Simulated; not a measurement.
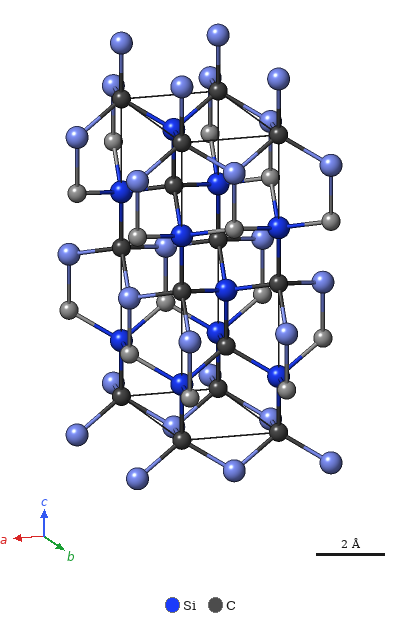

Fig. 1: The structure as given in the input (ball-and-stick view of the cell of the calculation, seen at an oblique angle; neighbours outside the cell are drawn fainter). An atom can appear more than once, as a periodic image. Near neighbours in the periodic cell (some may lie outside the picture): Si has 4 C at 1.79 to 2.01 Å; C has 4 Si at 1.79 to 2.01 Å.

Run report: SiC, single-point calculation

System: SiC (8 atoms in the cell).
Method: DFT PBE, scalar-relativistic, plane waves, PAW, PAW set soft_1, no spin polarisation.

The structure derives from a Materials Project entry. Figures and captions count atoms from 1; the log counts them from 0 in places.

### Log
```
Engine: dft, x86_64-unknown-linux-gnu
Pseudopotentials: kind: paw
Pseudopotential: Si, paw, valence charge 4, recommended cutoff 420 eV (normal), [file]
Pseudopotential: C, paw, valence charge 4, recommended cutoff 420 eV (normal), [file]
Functional definition: PBE
  parameter kappa = 0.804
  parameter beta = 0.06672455060314922
  exchange = pbe_x(kappa = kappa, mu = beta*pi^2/3)
  correlation = pbe_c(beta = beta)
Crystal: 8 atoms, lattice volume = 76.507 Å³
Basis set: ecut = 520 eV, 2091 PW (Γ), exchange–correlation on 48×48×160 points (8 copies of the dense FFT grid, shifted against one another)
Bands: 24, of which v1, the nominal top of the filled ones, is band 16 counted from 1 (15 counted from 0)
Symmetry: 12 space group operations
Space group: P63mc (ITA 186), of the structure as read, at distance tolerance 4.2e-5 Å
k-points: 57 of 576 (time reversal used)
Non-local potential: Si, projectors of the file, l = 0: 2, l = 1: 2, l = 2: 1
Non-local potential: C, projectors of the file, l = 0: 2, l = 1: 2, l = 2: 1
PAW form: soft (Blöchl's): semilocal exchange-correlation on the pseudo side does not see the compensation charge
PAW one-centre angular grid: Si, 110 points (default); XC on 64 Gauss nodes
PAW one-centre angular grid: C, 110 points (default); XC on 64 Gauss nodes
Initial density: superposition of atomic densities (chi_scale 0.1, normalization cell, long waves kept (reshape's long-wave potential 0.00 eV rms))
Initial wavefunctions: pseudopotential atomic-orbital guess
Functional: x = pbe(κ = 0.804, μ = 0.2195149727645171), c = pbe(β = 0.06672455060314922)
SCF iter   1: F=—  HF=-3553.976869 eV  |F-HF|=—  |Δ(HF+E_count)|=         —  Δρ=1.58e-1  dr2=2.27e1  ethr=3.10e-3  ⟨swp⟩=6.9  Hψ=7926  notcnv=0
preconditioner: auto → none  [insulator: Δε(μ)=3.662 eV  Ē_g=13.314 eV  σ=0.050 eV  W_gap=1.00  n_scr=8 (ndim 8)  ℏωp=24.0 eV  f_vac=0.000  D(μ)=0.00/eV (n_scr^D=0)  ε∞_Penn≈4.3]
SCF iter   2: F=—  HF=-3546.726485 eV  |F-HF|=—  |Δ(HF+E_count)|=    7.25e0  Δρ=3.86e-2  dr2=8.45e-1  ethr=3.10e-3  ⟨swp⟩=4.2  Hψ=3734  notcnv=0  defer=151
SCF iter   3: F=—  HF=-3546.561010 eV  |F-HF|=—  |Δ(HF+E_count)|=   1.65e-1  Δρ=1.30e-2  dr2=6.23e-2  ethr=2.64e-3  ⟨swp⟩=3.1  Hψ=2647  notcnv=0  defer=151
SCF iter   4: F=—  HF=-3546.560456 eV  |F-HF|=—  |Δ(HF+E_count)|=   5.53e-4  Δρ=8.76e-4  dr2=3.65e-4  ethr=1.95e-4  ⟨swp⟩=2.0  Hψ=1533  notcnv=0  defer=151
SCF iter   5: F=—  HF=-3546.560616 eV  |F-HF|=—  |Δ(HF+E_count)|=   1.60e-4  Δρ=2.16e-4  dr2=1.42e-5  ethr=1.14e-6  ⟨swp⟩=2.1  Hψ=2135  notcnv=0  defer=151
SCF iter   6: F=—  HF=-3546.560631 eV  |F-HF|=—  |Δ(HF+E_count)|=   1.47e-5  Δρ=3.46e-5  dr2=3.83e-6  ethr=4.42e-8  ⟨swp⟩=2.0  Hψ=2202  notcnv=0  defer=151
SCF iter   7: F=—  HF=-3546.560630 eV  |F-HF|=—  |Δ(HF+E_count)|=   9.18e-7  Δρ=1.38e-5  dr2=4.97e-7  ethr=1.20e-8  ⟨swp⟩=2.0  Hψ=1781  notcnv=0  defer=151
SCF iter   8: F=-3546.560630 eV  HF=-3546.560630 eV  |F-HF|=2.98e-9  |Δ(HF+E_count)|=   1.20e-7  Δρ=3.56e-6  dr2=1.25e-8  ethr=3.13e-10  ⟨swp⟩=18.8  Hψ=11920  notcnv=0
SCF 1 converged in 8 iterations: F = -3546.560630 eV  dr2 = 1.25e-8
  greatest PAW one-centre occupation: 0.661 electrons in one spin orbital (limit 2), on the C atom at site 5 (counted from 0), in its partial waves of l = 0
SCF converged after 8 iterations
Free energy (F): -3546.560630 eV
Harris-Foulkes:  -3546.560630 eV  (|F-HF|=2.98e-9)
Internal energy: -3546.560630 eV  (E = F + TS)
E sigma→0 (E₀):  -3546.560630 eV
Fermi energy:    11.581490 eV
--- Per-component energies (eV) ---
  E_band       = 140.845077
  E_kinetic    = 552.944653
  E_local      = -372.101166  (includes V_loc(G=0)·N_el)
  E_nonlocal   = 185.721679
  E_hartree    = 128.165192
  E_xc         = -428.980120
  E_vxc        = -442.877170  (∫ρ·V_xc dr)
  E_paw        = -2448.229781  (= ΣΔE_a)
  E_vpaw       = -39.172949  (= ΣTr[D̂ρ^β])
  E_aug_tail   = 0.000049  (compensation charges beyond the density's cutoff)
  E_ewald      = -1164.081136
  E_smearing   = -0.000000  (= −TS)
  E_closure    = -0.000000  (closes the sum)
  Σ components = -3546.560630   (vs F -3546.560630, Δ=0.00e0)
--- Forces (eV/Å), atoms counted from 1 ---
  atom   1  Si     0.00000000    -0.00000000    -1.07924421
  atom   2  Si     0.00000000     0.00000000    -1.07924421
  atom   3  Si     0.00000000     0.00000000    -1.19283714
  atom   4  Si     0.00000000    -0.00000000    -1.19283714
  atom   5  C      0.00000000    -0.00000000     1.18625838
  atom   6  C      0.00000000     0.00000000     1.18625838
  atom   7  C      0.00000000    -0.00000000     1.08578648
  atom   8  C     -0.00000000     0.00000000     1.08578648
  max |Σ_I F_I| component: 7.30e-5 eV/Å
--- Stress (GPa, compression-positive) ---
       55.046107       0.000000       0.000000
        0.000000      55.046107       0.000000
        0.000000       0.000000     -22.232834
  P = ⅓ Tr σ = 29.2865 GPa (292.865 kbar)
--- Band table (eV; the first three rows and the last of 57) ---
  k-point 0: bands = ["-5.5982", "-4.5799", "-4.5780", "-2.7412", "1.3246", "5.0490", "5.0675", "9.7724", "10.1481", "10.1481", "10.4461", "10.4461", "10.5292", "10.5292", "10.8737", "10.8737", "14.5447", "18.2002", "18.3700", "18.5538", "19.1260", "19.1260", "19.2225", "19.2225"]
  k-point 1: bands = ["-5.5323", "-5.0150", "-4.0498", "-2.9650", "1.6702", "3.7147", "6.4954", "9.1941", "10.1722", "10.1722", "10.3478", "10.3478", "10.6342", "10.6342", "10.8427", "10.8427", "15.1089", "17.5304", "18.3975", "18.5488", "19.1537", "19.1537", "19.2282", "19.2282"]
  k-point 2: bands = ["-5.3363", "-5.3363", "-3.4748", "-3.4748", "2.5431", "2.5431", "7.9371", "7.9371", "10.2419", "10.2419", "10.2419", "10.2419", "10.7564", "10.7564", "10.7564", "10.7564", "16.3012", "16.3012", "18.4700", "18.4700", "19.2078", "19.2078", "19.2078", "19.2078"]
  k-point 56: bands = ["-0.2392", "-0.2392", "-0.2067", "-0.2067", "3.1129", "3.1129", "3.4169", "3.4169", "4.3323", "4.3323", "5.0316", "5.0316", "7.5909", "7.5909", "7.7073", "7.7073", "13.3048", "13.3048", "16.4737", "16.4737", "16.7255", "16.7255", "18.1955", "18.1955"]
```

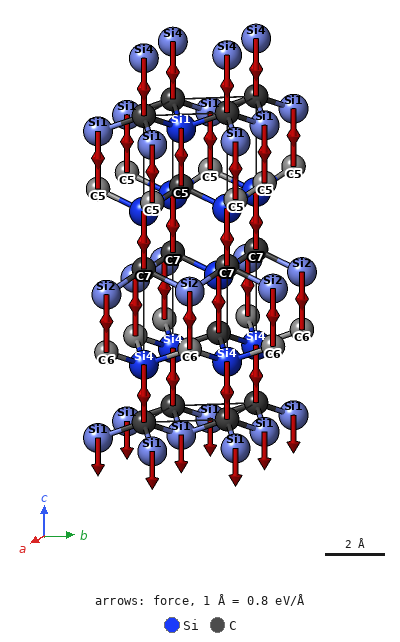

Fig. 2: Forces on the atoms as red arrows (ball-and-stick view of the cell of the calculation, seen slightly off an axis; neighbours outside the cell are drawn fainter; atoms are numbered from 1 in the order of the input). The largest act on Si3, Si4 (1.19 eV/Å); C5, C6 (1.19 eV/Å); C7, C8 (1.09 eV/Å); Si1, Si2 (1.08 eV/Å). The geometry is not a stationary point of this energy.

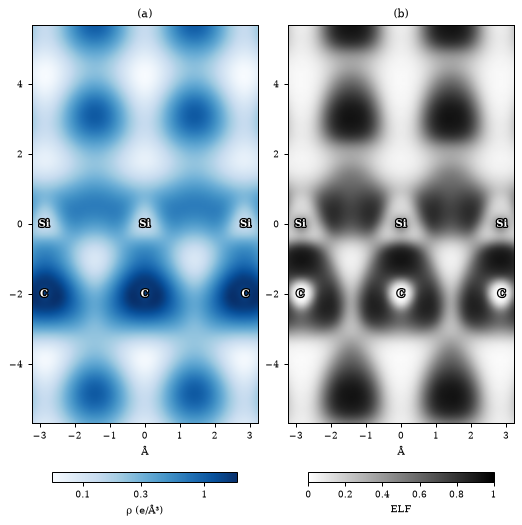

Fig. 3: (a) valence pseudo-density; (b) electron localisation function on the (100) plane of the conventional cell. Atoms in the plane: Si and C. Si–C (2.01 Å): ρ is about 0.72 e/Å³ halfway; the ELF peaks at about 0.90 between the atoms, which marks localised, shared-pair bonding. Away from the nuclei the density in this plane falls to 0.06 e/Å³ at its lowest. The plotted fields are those of the smooth pseudo-waves, so they aren't physical inside the PAW spheres.

This output came from the following input.

### Input
```yaml
crystal:
  lattice:
    - [2.8775, 0.0, 0.0]
    - [-1.43875, 2.4919880994, 0.0]
    - [0.0, 0.0, 10.6694]
  atoms:
    - { symbol: Si, position: [0.6666666667, 0.3333333333, 0.9378436843] }
    - { symbol: Si, position: [0.3333333333, 0.6666666667, 0.4378436843] }
    - { symbol: Si, position: [0.0, 0.0, 0.6878989045] }
    - { symbol: Si, position: [0.0, 0.0, 0.1878989045] }
    - { symbol: C, position: [0.6666666667, 0.3333333333, 0.7498087506] }
    - { symbol: C, position: [0.3333333333, 0.6666666667, 0.2498087506] }
    - { symbol: C, position: [0.0, 0.0, 0.5004476606] }
    - { symbol: C, position: [0.0, 0.0, 0.0004476606] }
basis:
  ecutwfc: 520.0
kpoints:
  mp_grid: { grid: [12, 12, 4] }
hamiltonian:
  xc: pbe
  pseudopotentials: { kind: paw, paw: { folder: soft_1 } }
scf:
  occupations: { method: gaussian, width: 0.05 }
output:
  forces: true
  stress: true
  eigenvalues: true
  write_density: true
  write_potential: true
  elf: true
  volumetric_format: npy
```

Command:
```bash
dft run input.yaml --threads 2 --pin off --max-ram 4096MiB --backend cpu --events-out ev --progress --plain --runs-dir out
```

### Results in brief

```tsv
quantity	value
outcome	converged
space group (tolerance 0.01 Å)	P6₃mc (186)
electrons treated	32
free energy	−3546.5606 eV
Fermi energy	11.581 eV
gap on the k-point mesh	1.42 eV
pressure	29.29 GPa
largest force (length of the vector)	1.193 eV/Å
hardware	2 threads of Intel Xeon (Sapphire Rapids), 192 GiB of memory available, shared host
wall time	5.8 s (CPU time 11 s)
peak memory	0.46 GiB
```
